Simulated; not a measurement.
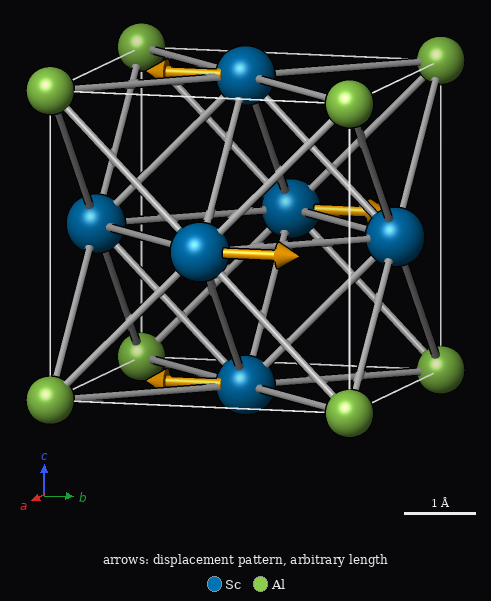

The lowest optical mode of a crystal of Sc3Al, space group Pm-3m (No. 221), at the zone centre. Displacements are drawn as orange arrows; their common scale and sign are arbitrary. The picture is a ball-and-stick view of the cell of the calculation, seen slightly off an axis.

All numbers below come from DFT r2SCAN, scalar-relativistic, plane waves, PAW. (plane-wave cutoff 500 eV; k-point mesh 12 × 12 × 12; occupations gaussian; smearing width 0.15 eV; no spin polarisation)

Is the structure stable against all modes at this point?

Answer. Yes: this softest mode has a real frequency, and so have all others here. That speaks for this wave vector alone: the rest of the zone isn't judged here. This is the T₂u mode (triply degenerate; one member of the set is drawn) at 190 cm⁻¹, the lowest optical level, silent by symmetry (neither infrared- nor Raman-active). The Al atoms stay at rest; atoms of one kind move against one another, with no net shift of their sublattice.

Run time: the r2SCAN phonon run behind this needed 2.4 min of wall time on 2 threads of Arm Neoverse V2, with a peak memory of 1.6 GiB. Command: `dft run input.yaml --threads 2 --pin off --max-ram 5120MiB --backend cpu --events-out ev --progress --plain --runs-dir out`. The host was shared with other jobs. The program was a development build.
